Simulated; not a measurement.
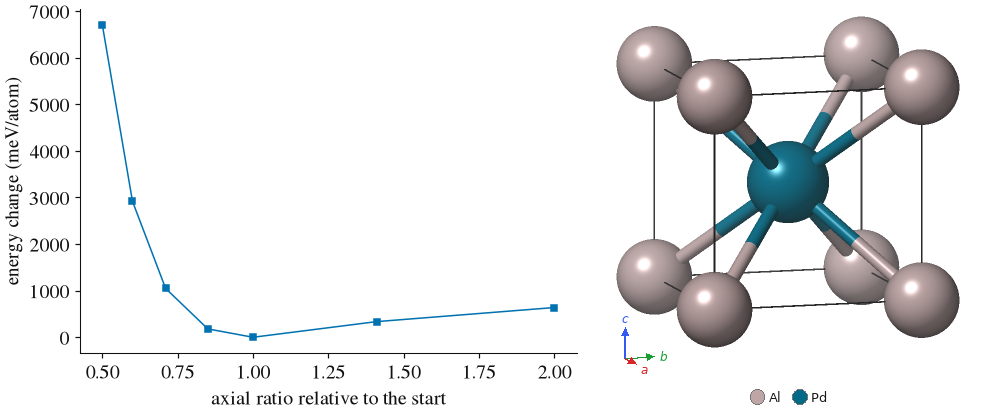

Plotted: energy change against relative axial ratio for AlPd, space group Pm-3m (No. 221). The cell is drawn beside the plot.

Starting cell:
```yaml
crystal:
  lattice:
    - [3.05053, 0.00000, 0.00000]
    - [0.00000, 3.05053, 0.00000]
    - [0.00000, 0.00000, 3.05053]
  atoms:
    - { symbol: Al, position: [0.00000, 0.00000, 0.00000] }
    - { symbol: Pd, position: [0.50000, 0.50000, 0.50000] }
```

Computed with an electronic-structure code: deformation of a crystal at fixed volume, lengths along the axis scaled against those across it, fractional coordinates fixed, by plane-wave density functional theory with PAW datasets, free energies less that of the undisturbed cell, pressure positive in compression; scalar-relativistic. Level: PBE, no spin polarisation.

```json
{"setting": "wave cutoff", "value": "420 eV"}
{"setting": "k mesh", "value": "18×18×18"}
{"setting": "occupations", "value": "Gaussian"}
{"setting": "smearing width", "value": "0.15 eV"}
{"setting": "k shift", "value": "(0, 0, 0) (mesh steps)"}
{"setting": "start", "value": "as given"}
{"setting": "path", "value": "trigonal"}
{"setting": "axis direction", "value": "(0.5774, 0.5774, 0.5774) (Cartesian unit vector)"}
```

From this curve and the settings, what does the calculation give for the pressure at the same points?

The pressure goes from 157 GPa at relative axial ratio 0.50 to 28 GPa at 2.00, not monotonically, with a low of 4 GPa at 1.00.

| axial ratio relative to the start | pressure (GPa) |
| --- | --- |
| 0.50 | 157 |
| 0.60 | 78 |
| 0.71 | 34 |
| 0.85 | 10 |
| 1.00 | 4 |
| 1.41 | 17 |
| 2.00 | 28 |

Limits of the calculation: atoms far too close at some points of the scan; reference crystal is not relaxed.

Time and hardware: 7 of the runs behind this (PBE single point; inputs of 2 atoms) took 1.8 to 6 s of wall time each (median 5.1 s), on one thread (processor not recorded). The program was a development build.
